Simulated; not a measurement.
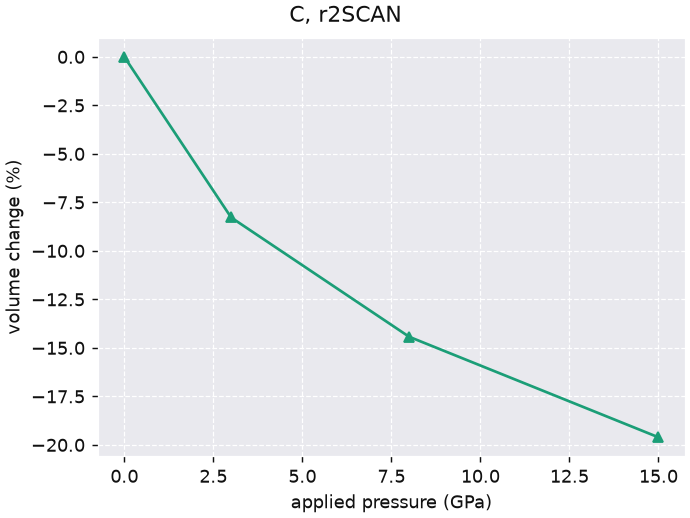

The picture above shows the volume change against applied pressure for C, space group R-3m (No. 166).

Structure:
```cif
data_structure
_symmetry_space_group_name_H-M 'P 1'
_symmetry_Int_Tables_number 1
_cell_length_a 7.3827
_cell_length_b 7.3827
_cell_length_c 7.3827
_cell_angle_alpha 19.147
_cell_angle_beta 19.147
_cell_angle_gamma 19.147
_cell_volume 37.84
loop_
_atom_site_label
_atom_site_type_symbol
_atom_site_fract_x
_atom_site_fract_y
_atom_site_fract_z
_atom_site_occupancy
C1 C 0.91898 0.91898 0.91898 1
C2 C 0.25231 0.25231 0.25231 1
C3 C 0.74769 0.74769 0.74769 1
C4 C 0.08102 0.08102 0.08102 1
```

How it was computed, with an electronic-structure code: volume, enthalpy and cell of a crystal along a series of hydrostatic pressures at zero temperature, keeping its symmetry; changes are against the given cell; the k mesh follows the cell and the gap; plane waves with PAW datasets, Γ-centred k mesh; energies extrapolated to zero smearing. Level: r2SCAN, no spin polarisation.

| setting | value |
| --- | --- |
| wave cutoff | 500 eV |
| occupations | Gaussian |
| k mesh at zero pressure | 18×18×18 |
| smearing width at zero pressure | 0.01 eV |

From this curve and the settings, what does the calculation give for the change of a and enthalpy change at the same points?

The change of a falls from 0.00 % at applied pressure 0 GPa to −17.14 % at 15 GPa. The enthalpy change rises from 0.0000 eV/atom at applied pressure 0 GPa to 0.7715 eV/atom at 15 GPa.

```json
{"applied pressure (GPa)": "0", "change of a (%)": "0.00", "enthalpy change (eV/atom)": "0.0000"}
{"applied pressure (GPa)": "3", "change of a (%)": "-7.52", "enthalpy change (eV/atom)": "0.1686"}
{"applied pressure (GPa)": "8", "change of a (%)": "-12.84", "enthalpy change (eV/atom)": "0.4293"}
{"applied pressure (GPa)": "15", "change of a (%)": "-17.14", "enthalpy change (eV/atom)": "0.7715"}
```

Keep in mind: a crossing between the sampled k points may be missed.

Cost: 4 timed runs behind this (inputs of 4 atoms) took 96 s to 3.5 min of wall time each, on one thread of Arm Neoverse V1 or Intel Xeon Platinum 8375C (Ice Lake). Among them: r2SCAN cell relaxation, 96 s. Launch command: `dft run input.yaml --threads 1 --pin off --max-ram 2560MiB --backend cpu --events-out ev --progress --plain --runs-dir out`. The hosts were shared with other jobs. The program was a development build.
